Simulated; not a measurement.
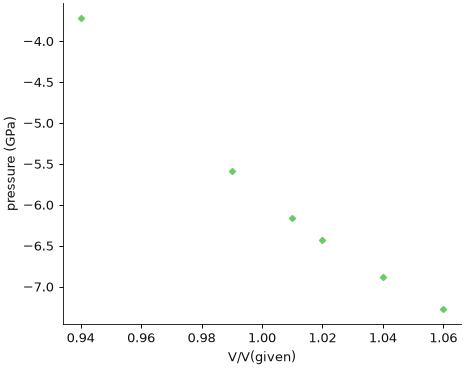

The plot gives the computed pressure against V/V(given) for CuCl, space group P6_3mc (No. 186).

Starting cell:
```
CELL_PARAMETERS angstrom
3.91000 0.00000 0.00000
-1.95500 3.38616 0.00000
0.00000 0.00000 6.42000
ATOMIC_POSITIONS crystal
Cu 0.33333 0.66667 0.00000
Cu 0.66667 0.33333 0.50000
Cl 0.33333 0.66667 0.38500
Cl 0.66667 0.33333 0.88500
```

How it was computed, with an electronic-structure code: periodic Kohn-Sham DFT of a crystal at fixed atoms, scaled to the stated factor times the given cell; pressure positive in compression. Level: PBEsol.

method all-electron PAW; relativity scalar; k mesh 12×12×7; occupations Fermi–Dirac; smearing width 0.03 eV; nucleus Gaussian.

V(given) is 21.25 Å³/atom.

The points at V/V(given) 0.96, 0.98 and 1.00 are left out of the plot. What values does the calculation give there?

```
V/V(given)  pressure (GPa)
      0.96          -4.547
      0.98          -5.267
      1.00          -5.888
```

Limits of the calculation: small gap, it may come from the mesh; the volumes run don't bracket the minimum of the energy, so any equilibrium value is extrapolated; the atomic fractions, and in a volume scan the shape, are frozen while scaling, which makes layered, chain and framework solids too stiff.

Timing: 9 timed runs behind this (inputs of 4 atoms) took 42 to 77 s of wall time each (median 48 s), on one thread of Arm Neoverse V2. Launch command: `dft run input.yaml --threads 1 --pin off --max-ram 6144MiB --backend cpu --events-out ev --progress --plain --runs-dir out`. The hosts were shared, and the program was a development build.
